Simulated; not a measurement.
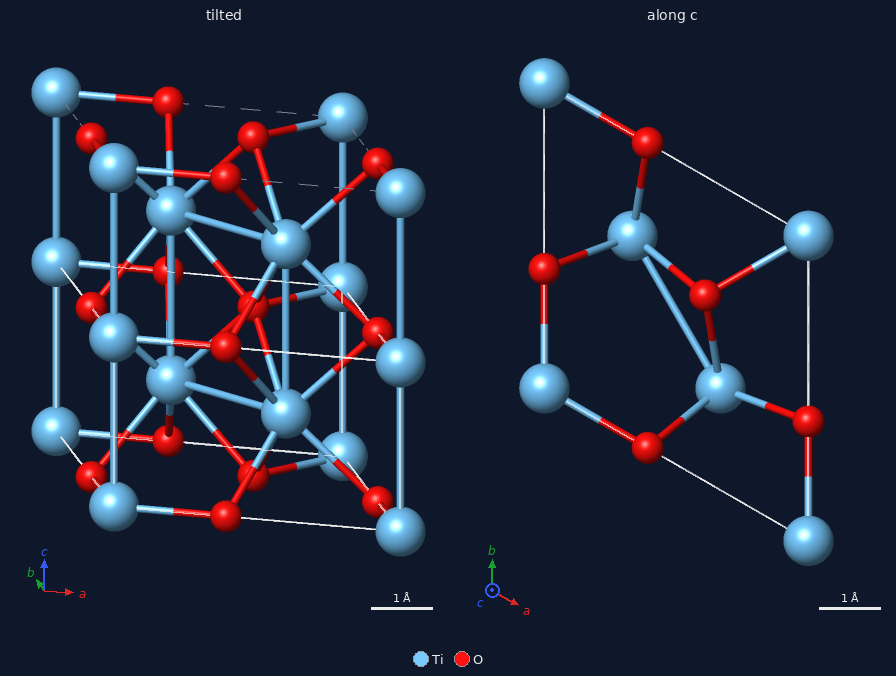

The image is a ball-and-stick drawing of a crystal, viewed slightly off an axis and along the c axis. A 1×1×2 array of cells is drawn; the conventional unit cell has the solid edges. Cell: a = 5.027 Å, b = 5.027 Å, c = 2.904 Å, α = 90.00°, β = 90.00°, γ = 120.00°.

Describe the arrangement of the atoms.

- It has the composition TiO.
- The structure has P-62m (No. 189) symmetry and a primitive hexagonal lattice.
- Content of the cell: 3 Ti, 3 O (Z = 3).
- The numbers of neighbours within bonding distance are Ti 5 to 11 (mean 9.0) and O 5. Some metal-metal contacts may not be counted.

It goes back to a structure listed in the Materials Project. Earlier steps of the study may have refined or changed the cell and positions. It went into a calculation with the program.

A run of the r2SCAN+U single point behind this (6 atoms in its input) needed 66 s on one thread of Arm Neoverse V2, with a peak memory of 0.88 GiB. The host was shared, so the time is rough. The program was a development build.
